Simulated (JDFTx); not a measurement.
# A series of single points on Cs

System: Cs (Fm-3m, 1 atom in the cell).
Method: Kohn-Sham DFT of a periodic cell, PBEsol, PseudoDojo-SR-PBEsol-0.4.1-standard, no spin polarisation (JDFTx 1.7.0 (patched build)).

The 7 runs differ only in the geometry, by an even scaling of the cell at fixed fractional positions. The structure derives from a Materials Project entry.

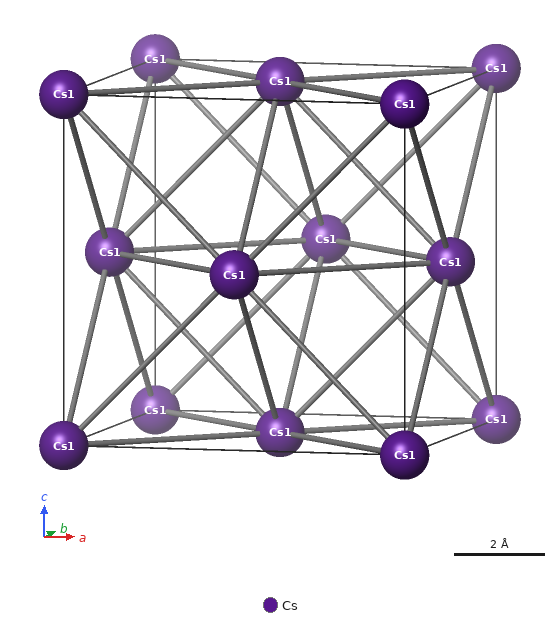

Figure 1. The structure of run 4 (ball-and-stick view of the cell 4 times as large as that of the calculation, set on its symmetry axes, seen slightly off an axis; atoms are numbered from 1 in the order of the input). An atom can appear more than once, as a periodic image.

**Input of run 4**
```
lattice \
    0.0000000000     7.4612731967     7.4612731967 \
    7.4612731967     0.0000000000     7.4612731967 \
    7.4612731967     7.4612731967     0.0000000000
coords-type Lattice
ion Cs     0.0000000000     0.0000000000     0.0000000000 1

ion-species pseudo/Cs.upf
elec-cutoff 25
elec-ex-corr gga-PBEsol
kpoint-folding 6 6 6
elec-smearing Fermi 0.0018374661
elec-n-bands 10
electronic-SCF nIterations 100 energyDiffThreshold 1e-09
electronic-minimize nIterations 30 energyDiffThreshold 1e-7
forces-output-coords Cartesian

dump-name run.$VAR
dump End Ecomponents EigStats BandEigs Kpoints Forces Stress ElecDensity Dtot KEdensity
```

Command:
```bash
jdftx -c 1 -i Cs.in -o Cs.out
```

Run 6 differs from it as follows:
```diff
-    0.0000000000     7.4612731967     7.4612731967 \
-    7.4612731967     0.0000000000     7.4612731967 \
-    7.4612731967     7.4612731967     0.0000000000
+    0.0000000000     7.5594591036     7.5594591036 \
+    7.5594591036     0.0000000000     7.5594591036 \
+    7.5594591036     7.5594591036     0.0000000000
```

**Results, with one run withheld**

| run | volume per atom (Å³) | free energy per atom, from the lowest run given (meV) | pressure (GPa) |
| --- | --- | --- | --- |
| 1 | 115.718 | 0.00 | −0.09 |
| 2 | 118.180 | 1.63 | −0.13 |
| 3 | 120.642 | 3.79 | −0.16 |
| 4 | 123.104 | 6.42 | −0.19 |
| 5 | 125.566 | 9.47 | −0.21 |
| 6 | 128.028 | ? | ? |
| 7 | 130.490 | 16.70 | −0.26 |

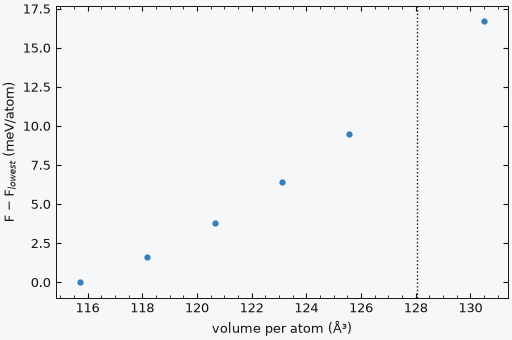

Figure 2. Free energy per atom of the runs given; the dotted line marks run 6.

What should run 6 give?

A cubic polynomial in V^(−2/3) (the Birch–Murnaghan form), fitted to the 6 runs given, misses them by under 0.01 meV per atom. With x = V^(−2/3) − 0.04063 Å⁻², it reads F = 5.2958 − 4893 x + 8.9491e+05 x² − 3.7436e+06 x³ (meV per atom). At run 6 it gives 12.91 meV per atom, and the run itself gives 12.91. The slope of the fit gives a pressure −dF/dV of −0.24 GPa there, and the run prints −0.24 GPa. The fit has no minimum inside this range.

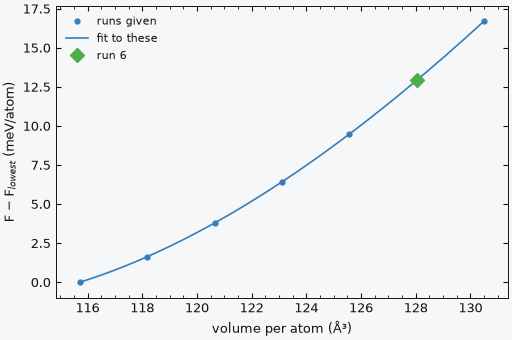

Figure 3. The fit and the withheld run.

**Some lines of the output (run 6)**
```
[...]
unit cell volume = 863.977
     Etot =      -20.4639552428238858
        F =      -20.4644617230489381
	HOMO-LUMO gap: +0.002630
	Optical gap  : +0.044808 at state 7 ( [ +0.000000 +0.166667 -0.333333 ] spin 0 )
```

Notes on the run: WARNING: large normalization error in atomic orbital 2s (integral: 0.963582).

Timing: 7 timed runs behind this (PBEsol equation of state) took 17 to 23 s of wall time each (median 18 s), on one thread of AMD EPYC 9R45 (Zen 5). The hosts were shared with other jobs, which can slow a run.
